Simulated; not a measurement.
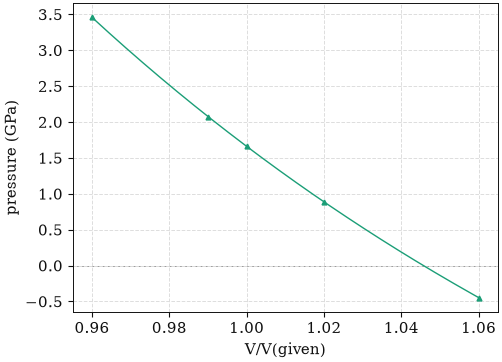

Plotted: pressure against V/V(given).

Method: periodic Kohn-Sham DFT of a crystal at fixed atoms, scaled to the stated factor times the given cell; pressure positive in compression. Level: PBE.

Question: For which of these solids was it computed?
A. MgTe, P6_3mc (No. 186), 33.0 Å³/atom
B. TiO₂, I4_1/amd (No. 141), 11.4 Å³/atom
C. TaN, P6_3/mmc (No. 194), 9.9 Å³/atom

Answer: A, MgTe: pressure from −0.447 GPa to 3.457 GPa. The others give: TiO₂, pressure from −5.9 GPa to 16.2 GPa; TaN, pressure from 39.8 GPa to 95.9 GPa.

For MgTe, limits of the calculation: field gradient without spin-orbit coupling on heavy atoms; no spin-orbit coupling on heavy atoms; the atomic fractions, and in a volume scan the shape, are frozen while scaling, which makes layered, chain and framework solids too stiff.

For TaN, limits of the calculation: cell far from its zero-pressure volume; field gradient without spin-orbit coupling on heavy atoms; no gap: field gradients move with the k mesh; no spin-orbit coupling on heavy atoms; the volumes run don't bracket the minimum of the energy, so any equilibrium value is extrapolated; the atomic fractions, and in a volume scan the shape, are frozen while scaling, which makes layered, chain and framework solids too stiff.

For TiO₂, limits of the calculation: the atomic fractions, and in a volume scan the shape, are frozen while scaling, which makes layered, chain and framework solids too stiff.

Time and hardware: 15 timed runs behind this (inputs of 4 to 6 atoms) needed 15 to 70 s of wall time each (median 22 s), on 1 to 2 threads of various Arm Neoverse and Intel Xeon processors. Launch command of the longest: `dft run input.yaml --threads 2 --pin off --max-ram 6144MiB --backend cpu --events-out ev --progress --plain --runs-dir out`. The hosts were shared, so the times are rough. The program was a development build.
